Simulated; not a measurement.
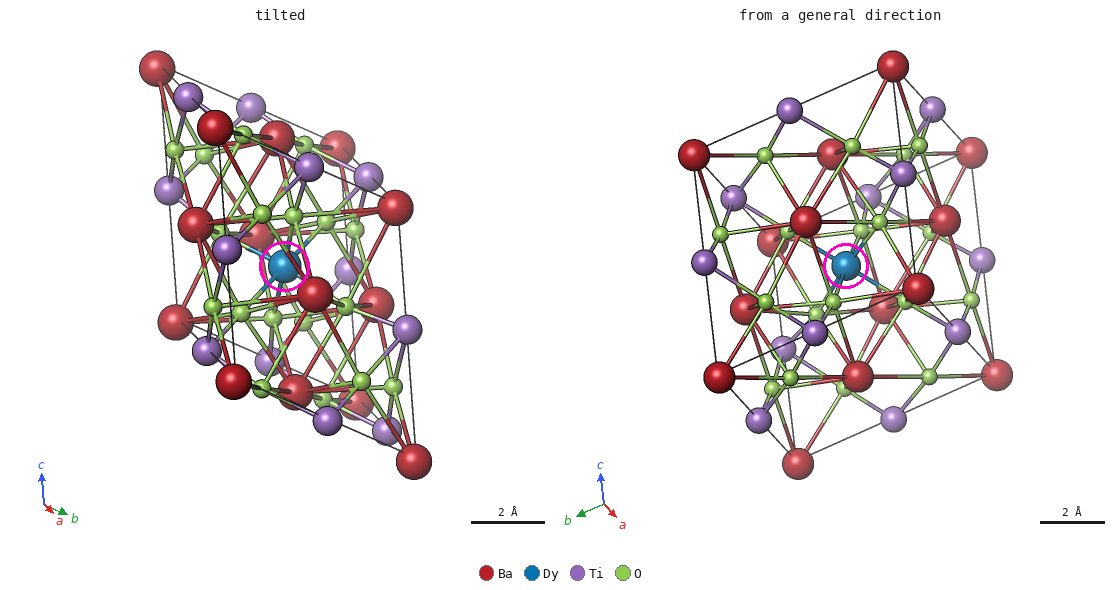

Ball-and-stick representation of a periodic structure, projected slightly off an axis and from a general direction. Thin lines show the supercell, with boundary atoms drawn in all their periodic places. The host is BaTiO₃, in a cell of 20 sites, and the cell is neutral. A ring marks the defect's site.

What defect is present?

Dysprosium on a titanium site (a substitutional impurity). It is bonded to six O in an octahedral arrangement at about 2.1 to 2.2 Å.

The atoms were relaxed in the host's cell with the program, DFT PBE, scalar-relativistic, plane waves, PAW.

Timing: the PBE relaxation behind this (20 atoms in its input) took 42 s of wall time on 8 threads of Arm Neoverse V2, with a peak memory of 1.4 GiB. The machine was shared with other jobs. The program was a development build.
